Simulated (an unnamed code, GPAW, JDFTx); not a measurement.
Misses of the computed equilibrium volume against measured values for 8 crystals, in order of the measured value (5.91 to 22.58 Å³/atom). Calculated with the unnamed code, GPAW, JDFTx for static lattices; spin-orbit coupling is off unless named.

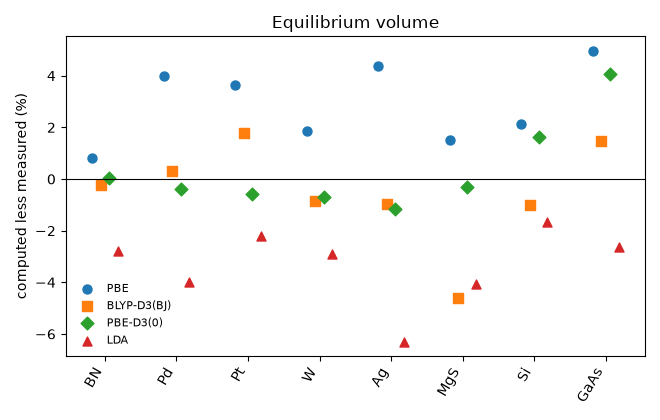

**Read the plot: how do the levels err?**

PBE-D3(0) lies closest. Mean absolute errors: PBE-D3(0) 1.1, BLYP-D3(BJ) 1.4, PBE 2.9, LDA 3.3 %; mean signed errors: PBE +2.9, BLYP-D3(BJ) -0.5, PBE-D3(0) +0.3, LDA -3.3. The worst miss is LDA on Ag (-6.3). Measured values are compiled from printed reference works.

The unnamed code was a development build.
